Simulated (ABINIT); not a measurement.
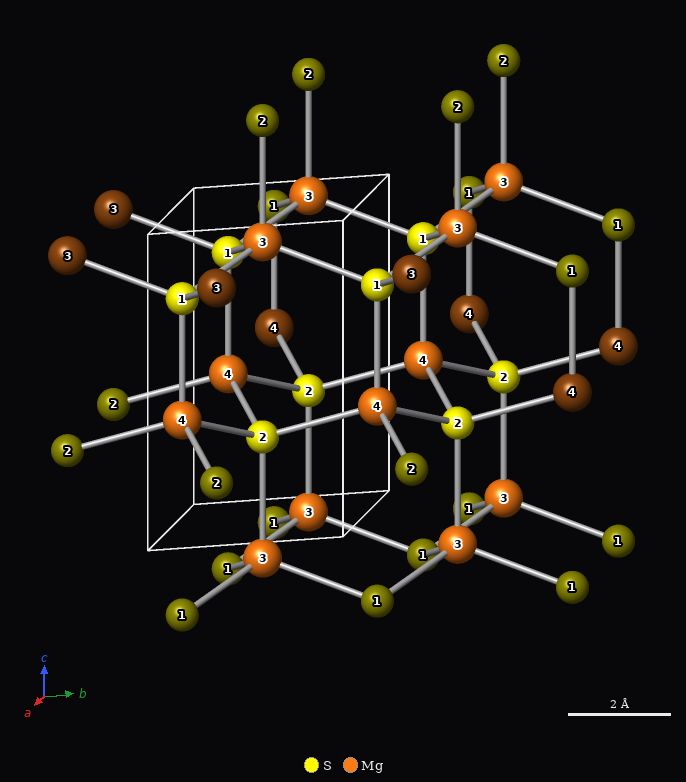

*The structure as given in the input (ball-and-stick view of the cell of the calculation, repeated 2 × 2 × 1, seen slightly off an axis; neighbours outside the cell are drawn fainter; atoms are numbered from 1 in the order of the input).*

Near neighbours in the crystal (not all of them lie inside the picture): S has 4 Mg at 2.45 to 2.47 Å; Mg has 4 S at 2.45 to 2.47 Å.

## Geometry relaxation of MgS (part 1 of 3)

- system: MgS (4 atoms in the cell)
- method: Kohn-Sham DFT of a periodic cell, PBEsol, JTH PAW PBE v2.0, no spin polarisation (ABINIT 10.8.3)

The structure derives from a Materials Project entry.

### The input
```
# Pseudopotentials
pp_dirpath "./"
pseudos "S.GGA_PBE-JTH.xml, Mg.GGA_PBE-JTH.xml"

# Structure
acell 3*1.0
rprim
     7.6243313651     0.0000000000     0.0000000000
    -3.8121656826     6.6028646491     0.0000000000
     0.0000000000     0.0000000000    12.1552743532
ntypat 2
znucl 16 12
natom 4
typat 1 1 2 2
xred
     0.6666666667     0.3333333333     0.8792441500
     0.3333333333     0.6666666667     0.3792441500
     0.3333333333     0.6666666667     0.9957548500
     0.6666666667     0.3333333333     0.4957548500
chkprim 0
chksymtnons 0
tolsym 1.0e-6

# Plane-wave basis
ecut 544.227725 eV
pawecutdg 40.0
pawxcdev 0

# k points
kptopt 1
ngkpt 8 8 4
nshiftk 1
shiftk 0.0 0.0 0.0

# Exchange and correlation
ixc -116133

# Bands and occupations
nband 20
occopt 3
tsmear 0.05 eV

# SCF cycle
nstep 100
tolvrs 1.0e-9

# Output
iomode 3
prtwf 0
prtden 0
prteig 0
prtebands 0
enunit 1

# Relaxation
ionmov 2
ntime 60
tolmxf 0.0001
optcell 2
dilatmx 1.08
ecutsm 0.5
```

Run as:
```bash
abinit run.abi > log 2>&1
```

### Output
```
.Version 10.8.3 of ABINIT
 Symmetries : space group P6_3 m c (#186); Bravais hP (primitive hexag.)
================================================================================
 Values of the parameters that define the memory need of the present run
     intxc =       0    ionmov =       2      iscf =      17    lmnmax =       8
     lnmax =       4     mgfft =      54  mpssoang =       2    mqgrid =    3738
     natom =       4  nloc_mem =       2    nspden =       1   nspinor =       1
    nsppol =       1      nsym =      12    n1xccc =       1    ntypat =       2
    occopt =       3   xclevel =       2
       mpw =        3317          nfft =       69984          nkpt =          30
 PAW method is used; the additional fine FFT grid is defined by:
   mgfftf=        80    nfftf =    184320
================================================================================
================================================================================

--------------------------------------------------------------------------------
------------- Echo of variables that govern the present computation ------------
--------------------------------------------------------------------------------
 -outvars: echo values of preprocessed input variables --------
            acell      1.0000000000E+00  1.0000000000E+00  1.0000000000E+00 Bohr
              amu      3.20660000E+01  2.43050000E+01
          chkprim           0
      chksymtnons           0
          dilatmx      1.08000000E+00
             ecut      2.00000000E+01 Hartree
           ecutsm      5.00000000E-01 Hartree
           enunit           1
           ionmov           2
              ixc     -116133
         kptrlatt        8    0    0      0    8    0      0    0    4
          kptrlen      4.86210974E+01
            natom           4
            nband          20
            ngfft          36      36      54
          ngfftdg          48      48      80
             nkpt          30
            nstep         100
             nsym          12
            ntime          60
           ntypat           2
           occopt           3
          optcell           2
        pawecutdg      4.00000000E+01 Hartree
         pawxcdev           0
           prtden           0
        prtebands           0
           prteig           0
            prtwf           0
            rprim      7.6243313651E+00  0.0000000000E+00  0.0000000000E+00
                      -3.8121656826E+00  6.6028646491E+00  0.0000000000E+00
                       0.0000000000E+00  0.0000000000E+00  1.2155274353E+01
          spgroup         186
           tolmxf      1.00000000E-04
           tolsym      1.00000000E-06
           tolvrs      1.00000000E-09
           tsmear      1.83746611E-03 Hartree
            typat      1  1  2  2
           useylm           1
           xangst      2.0173112020E+00  1.1646951655E+00  5.6555570250E+00
                      -1.7639159799E-11  2.3293903311E+00  2.4394099372E+00
                      -1.7639159799E-11  2.3293903311E+00  6.4049881220E+00
                       2.0173112020E+00  1.1646951655E+00  3.1888410342E+00
            xcart      3.8121656825E+00  2.2009548830E+00  1.0687453867E+01
                      -3.3333181110E-11  4.4019097661E+00  4.6098166901E+00
                      -3.3333181110E-11  4.4019097661E+00  1.2103673390E+01
                       3.8121656825E+00  2.2009548830E+00  6.0260362137E+00
             xred      6.6666666667E-01  3.3333333333E-01  8.7924415000E-01
                       3.3333333333E-01  6.6666666667E-01  3.7924415000E-01
                       3.3333333333E-01  6.6666666667E-01  9.9575485000E-01
                       6.6666666667E-01  3.3333333333E-01  4.9575485000E-01
            znucl       16.00000   12.00000

================================================================================

 chkinp: Checking input parameters for consistency.

================================================================================
== DATASET  1 ==================================================================

--- !DatasetInfo
iteration_state: {dtset: 1, }
dimensions: {natom: 4, nkpt: 30, mband: 20, nsppol: 1, nspinor: 1, nspden: 1, mpw: 3317, }
cutoff_energies: {ecut:  20.0, pawecutdg:  40.0, }
electrons: {nelect:   3.20000000E+01, charge:   0.00000000E+00, occopt:   3.00000000E+00, tsmear:   1.83746611E-03, }
meta: {optdriver: 0, ionmov: 2, optcell: 2, iscf: 17, paral_kgb: 0, }
...

 Real(R)+Recip(G) space primitive vectors, cartesian coordinates (Bohr,Bohr^-1):
 R(1)=  7.6243314  0.0000000  0.0000000  G(1)=  0.1311590  0.0757247  0.0000000
 R(2)= -3.8121657  6.6028646  0.0000000  G(2)=  0.0000000  0.1514494  0.0000000
 R(3)=  0.0000000  0.0000000 12.1552744  G(3)=  0.0000000  0.0000000  0.0822688
 Unit cell volume ucvol=  6.1192602E+02 bohr^3
 Angles (23,13,12)=  9.00000000E+01  9.00000000E+01  1.20000000E+02 degrees

 Coarse grid specifications (used for wave-functions):

 getcut: wavevector=  0.0000  0.0000  0.0000  ngfft=  36  36  54
         ecut(hartree)=     23.328   => boxcut(ratio)=   2.04327

 Fine grid specifications (used for densities):

 getcut: wavevector=  0.0000  0.0000  0.0000  ngfft=  48  48  80
         ecut(hartree)=     46.656   => boxcut(ratio)=   2.04748

--- Pseudopotential description ------------------------------------------------
- pspini: atom type   1  psp file is ./S.GGA_PBE-JTH.xml
 Pseudopotential format is: paw10
 basis_size (lnmax)=  4 (lmn_size=  8), orbitals=   0   0   1   1
 Spheres core radius: rc_sph= 1.90380259
 Shapefunction is SIN type: shapef(r)=[sin(pi*r/rshp)/(pi*r/rshp)]**2
 Radius for shape functions =  1.40128485
 Compensation charge density is not taken into account in XC energy/potential

- pspini: atom type   2  psp file is ./Mg.GGA_PBE-JTH.xml
 Pseudopotential format is: paw10
 basis_size (lnmax)=  4 (lmn_size=  8), orbitals=   0   0   1   1
 Spheres core radius: rc_sph= 1.90157919
 Shapefunction is SIN type: shapef(r)=[sin(pi*r/rshp)/(pi*r/rshp)]**2
 Radius for shape functions =  1.70710089
 Compensation charge density is not taken into account in XC energy/potential

   9.49424563E+02                                ecore*ucvol(ha*bohr**3)
--------------------------------------------------------------------------------

================================================================================

=== [ionmov= 2] Broyden-Fletcher-Goldfarb-Shanno method (forces)
================================================================================

--- Iteration: ( 1/60) Internal Cycle: (1/1)
--------------------------------------------------------------------------------

---SELF-CONSISTENT-FIELD CONVERGENCE--------------------------------------------

--- !BeginCycle
iteration_state: {dtset: 1, itime: 1, icycle: 1, }
solver: {iscf: 17, nstep: 100, nline: 4, wfoptalg: 10, }
tolerances: {tolvrs: 1.00E-09, }
...

     iter   Etot(hartree)      deltaE(h)  residm     nres2
 ETOT  1  -146.57232168478    -1.466E+02 1.231E+01 4.783E+00
 ETOT  2  -147.69946619484    -1.127E+00 2.837E-02 1.592E+00
 ETOT  3  -147.69352594773     5.940E-03 4.708E-03 3.105E-01
 ETOT  4  -147.69397073631    -4.448E-04 6.705E-04 5.420E-02
 ETOT  5  -147.69410119457    -1.305E-04 5.558E-04 2.318E-03
 ETOT  6  -147.69414196547    -4.077E-05 2.138E-04 2.792E-04
 ETOT  7  -147.69414406073    -2.095E-06 9.621E-05 2.866E-05
 ETOT  8  -147.69414467021    -6.095E-07 3.269E-05 2.752E-06
 ETOT  9  -147.69414469694    -2.673E-08 1.766E-05 2.325E-07
 ETOT 10  -147.69414469854    -1.605E-09 5.347E-06 1.307E-08
 ETOT 11  -147.69414469860    -5.687E-11 5.545E-06 8.760E-10

 At SCF step   11       nres2   =  8.76E-10 < tolvrs=  1.00E-09 =>converged.

 Cartesian components of stress tensor (hartree/bohr^3)
  sigma(1 1)=  5.31438803E-06  sigma(3 2)=  0.00000000E+00
  sigma(2 2)=  5.31438799E-06  sigma(3 1)=  0.00000000E+00
  sigma(3 3)=  1.65650747E-05  sigma(2 1)=  1.92409305E-14

--- !ResultsGS
iteration_state: {dtset: 1, itime: 1, icycle: 1, }
comment   : Summary of ground state results
lattice_vectors:
- [  7.6243314,   0.0000000,   0.0000000, ]
- [ -3.8121657,   6.6028646,   0.0000000, ]
- [  0.0000000,   0.0000000,  12.1552744, ]
lattice_lengths: [   7.62433,    7.62433,   12.15527, ]
lattice_angles: [ 90.000,  90.000, 120.000, ] # degrees, (23, 13, 12)
lattice_volume:   6.1192602E+02
convergence: {deltae: -5.687E-11, res2:  8.760E-10, residm:  5.545E-06, diffor: null, }
etotal    :  -1.47694145E+02
entropy   :   0.00000000E+00
fermie    :   1.32901527E-01
cartesian_stress_tensor: # hartree/bohr^3
- [  5.31438803E-06,   1.92409305E-14,   0.00000000E+00, ]
- [  1.92409305E-14,   5.31438799E-06,   0.00000000E+00, ]
- [  0.00000000E+00,   0.00000000E+00,   1.65650747E-05, ]
pressure_GPa:  -2.6669E-01
xred      :
- [  6.6667E-01,   3.3333E-01,   8.7924E-01,  S]
- [  3.3333E-01,   6.6667E-01,   3.7924E-01,  S]
- [  3.3333E-01,   6.6667E-01,   9.9575E-01, Mg]
- [  6.6667E-01,   3.3333E-01,   4.9575E-01, Mg]
cartesian_forces: # hartree/bohr
- [  2.20727980E-29,  -1.27437359E-29,  -8.55498156E-04, ]
- [ -1.32436788E-29,   7.64624154E-30,  -8.55498156E-04, ]
- [  3.09019173E-29,  -1.78412302E-29,   8.55498156E-04, ]
- [ -3.97310365E-29,   2.29387246E-29,   8.55498156E-04, ]
force_length_stats: {min:   8.55498156E-04, max:   8.55498156E-04, mean:   8.55498156E-04, }
...

 Integrated electronic density in atomic spheres:
 ------------------------------------------------
 Atom  Sphere_radius  Integrated_density
    1        1.90380          3.61381306
    2        1.90380          3.61381306
    3        1.90158          8.22127019
    4        1.90158          8.22127019

---OUTPUT-----------------------------------------------------------------------

 Cartesian coordinates (xcart) [bohr]
  3.81216568253334E+00  2.20095488303333E+00  1.06874538666961E+01
 -3.33331811103430E-11  4.40190976606667E+00  4.60981669009613E+00
 -3.33331811103430E-11  4.40190976606667E+00  1.21036733902795E+01
  3.81216568253334E+00  2.20095488303333E+00  6.02603621367951E+00
 Reduced coordinates (xred)
  6.66666666666667E-01  3.33333333333333E-01  8.79244150000000E-01
  3.33333333333333E-01  6.66666666666667E-01  3.79244150000000E-01
  3.33333333333333E-01  6.66666666666667E-01  9.95754850000000E-01
  6.66666666666667E-01  3.33333333333333E-01  4.95754850000000E-01
 Cartesian forces (fcart) [Ha/bohr]; max,rms= 8.55498E-04 4.93922E-04 (free atoms)
  2.20727980446246E-29 -1.27437358925630E-29 -8.55498155887303E-04
 -1.32436788267748E-29  7.64624153553779E-30 -8.55498155887303E-04
  3.09019172624744E-29 -1.78412302495882E-29  8.55498155887303E-04
 -3.97310364803243E-29  2.29387246066134E-29  8.55498155887303E-04
 Gradient of E wrt nuclear positions in reduced coordinates (gred)
 -1.68290326447149E-28  1.68290326447149E-28  1.03988147934668E-02
  1.00974195868290E-28 -1.00974195868290E-28  1.03988147934668E-02
 -2.35606457026009E-28  2.35606457026009E-28 -1.03988147934668E-02
  3.02922587604869E-28 -3.02922587604868E-28 -1.03988147934668E-02
 Scale of Primitive Cell (acell) [bohr]
  1.00000000000000E+00  1.00000000000000E+00  1.00000000000000E+00
 Real space primitive translations (rprimd) [bohr]
  7.62433136510000E+00  0.00000000000000E+00  0.00000000000000E+00
 -3.81216568260000E+00  6.60286464910000E+00  0.00000000000000E+00
  0.00000000000000E+00  0.00000000000000E+00  1.21552743532000E+01
 Unitary Cell Volume (ucvol) [Bohr^3]=  6.11926024476712E+02
 Angles (23,13,12)= [degrees]
  9.00000000000000E+01  9.00000000000000E+01  1.20000000000127E+02
 Lengths [Bohr]
  7.62433136510000E+00  7.62433136517082E+00  1.21552743532000E+01
 Stress tensor in cartesian coordinates (strten) [Ha/bohr^3]
  5.31438803189890E-06  1.92409305426323E-14  0.00000000000000E+00
  1.92409305426323E-14  5.31438799117627E-06  0.00000000000000E+00
  0.00000000000000E+00  0.00000000000000E+00  1.65650746763940E-05
 Total energy (etotal) [Ha]= -1.47694144698598E+02

--- Iteration: ( 2/60) Internal Cycle: (1/1)
--------------------------------------------------------------------------------

---SELF-CONSISTENT-FIELD CONVERGENCE--------------------------------------------

--- !BeginCycle
iteration_state: {dtset: 1, itime: 2, icycle: 1, }
solver: {iscf: 17, nstep: 100, nline: 4, wfoptalg: 10, }
tolerances: {tolvrs: 1.00E-09, }
...

     iter   Etot(hartree)      deltaE(h)  residm     nres2
 ETOT  1  -147.69416930632    -1.477E+02 2.980E+00 2.927E-03
 ETOT  2  -147.69415506439     1.424E-05 1.670E-03 3.935E-04
 ETOT  3  -147.69415320744     1.857E-06 8.949E-05 6.727E-05
 ETOT  4  -147.69415291531     2.921E-07 7.743E-06 5.131E-06
 ETOT  5  -147.69415293484    -1.954E-08 2.914E-06 9.636E-07
 ETOT  6  -147.69415294849    -1.365E-08 2.095E-06 5.790E-08
 ETOT  7  -147.69415294978    -1.284E-09 2.598E-06 7.787E-09
 ETOT  8  -147.69415294996    -1.826E-10 2.196E-06 5.640E-10

 At SCF step    8       nres2   =  5.64E-10 < tolvrs=  1.00E-09 =>converged.

 Cartesian components of stress tensor (hartree/bohr^3)
  sigma(1 1)=  4.49210955E-06  sigma(3 2)=  0.00000000E+00
  sigma(2 2)=  4.49210951E-06  sigma(3 1)=  0.00000000E+00
  sigma(3 3)=  1.34955193E-05  sigma(2 1)=  1.92654042E-14

--- !ResultsGS
iteration_state: {dtset: 1, itime: 2, icycle: 1, }
comment   : Summary of ground state results
lattice_vectors:
- [  7.6231158,   0.0000000,   0.0000000, ]
- [ -3.8115579,   6.6018119,   0.0000000, ]
- [  0.0000000,   0.0000000,  12.1492338, ]
lattice_lengths: [   7.62312,    7.62312,   12.14923, ]
lattice_angles: [ 90.000,  90.000, 120.000, ] # degrees, (23, 13, 12)
lattice_volume:   6.1142692E+02
convergence: {deltae: -1.826E-10, res2:  5.640E-10, residm:  2.196E-06, diffor: null, }
etotal    :  -1.47694153E+02
entropy   :   0.00000000E+00
fermie    :   1.33097886E-01
cartesian_stress_tensor: # hartree/bohr^3
- [  4.49210955E-06,   1.92654042E-14,   0.00000000E+00, ]
- [  1.92654042E-14,   4.49210951E-06,   0.00000000E+00, ]
- [  0.00000000E+00,   0.00000000E+00,   1.34955193E-05, ]
pressure_GPa:  -2.2046E-01
xred      :
- [  6.6667E-01,   3.3333E-01,   8.7917E-01,  S]
- [  3.3333E-01,   6.6667E-01,   3.7917E-01,  S]
- [  3.3333E-01,   6.6667E-01,   9.9583E-01, Mg]
- [  6.6667E-01,   3.3333E-01,   4.9583E-01, Mg]
cartesian_forces: # hartree/bohr
- [  3.09068448E-29,   3.08447585E-28,  -7.12113178E-04, ]
- [  8.38900073E-29,   2.77857742E-28,  -7.12113178E-04, ]
- [  1.54534224E-28,  -4.97084951E-28,   7.12113178E-04, ]
- [ -2.69331076E-28,  -8.92203758E-29,   7.12113178E-04, ]
force_length_stats: {min:   7.12113178E-04, max:   7.12113178E-04, mean:   7.12113178E-04, }
...

 Integrated electronic density in atomic spheres:
 ------------------------------------------------
 Atom  Sphere_radius  Integrated_density
    1        1.90380          3.61385728
    2        1.90380          3.61385728
    3        1.90158          8.22179039
    4        1.90158          8.22179039

---OUTPUT-----------------------------------------------------------------------
```

A run of the PBEsol cell relaxation behind this (4 atoms in its input) took 5.2 min (wall time) on one thread of Intel Xeon Platinum 8375C (Ice Lake). The host was shared, so the time is rough.
